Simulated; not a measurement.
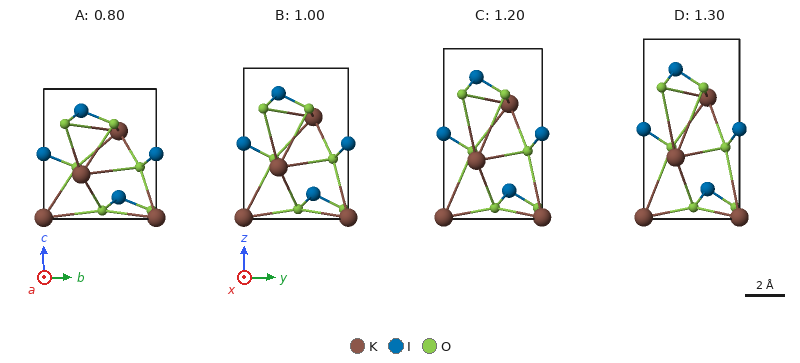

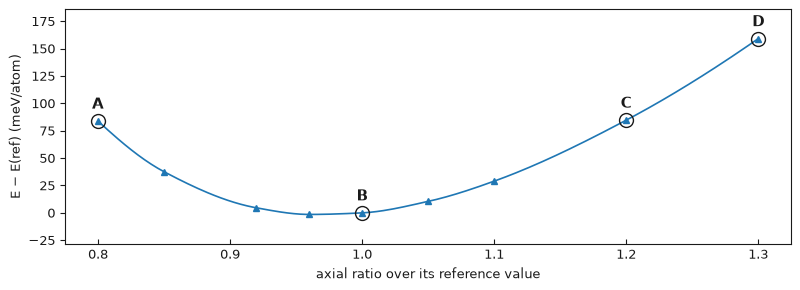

A scan of crystalline KIO$_{3}$ (R3m): the ratio of the cell's length along z to its lengths across, counted as 1 for the reference, is changed at fixed volume (a c/a path), with the atoms kept at their fractional coordinates. x, y and z are the Cartesian axes of the input. The lettered frames are marked on the plot. Style: ball-and-stick. Shown: the conventional cell (3 times the calculation's cell), along the a axis. Lengths and directions refer to the drawn axes.

Computed with DFT PBE, scalar-relativistic, plane waves, PAW. (plane-wave cutoff 420 eV; k-point mesh 6 × 6 × 6; occupations gaussian; smearing width 0.05 eV; no spin polarisation). Energies (free energies at the smearing named) are counted from the cell as listed in its source, which wasn't relaxed.

Read off the main features of the energy profile.

Answer. Of the computed points the lowest is at the relative ratio 0.96, −1.4 meV/atom. At the ends of the scan the energy is 83.8 meV/atom (0.80) and 159.1 meV/atom (1.30). The unrelaxed reference is under a pressure of 5.8 GPa. The distortion keeps the space group R3m. At the relative ratio 1.30 the cell of the drawing goes a 6.340 → 5.809 Å, b 6.340 → 5.809 Å, c 7.924 → 9.439 Å.

Timing: 9 of the runs behind this (PBE single point; inputs of 5 atoms) took 8.2 to 9 s of wall time each (median 8.6 s), on one thread (processor not recorded). The program was a development build.
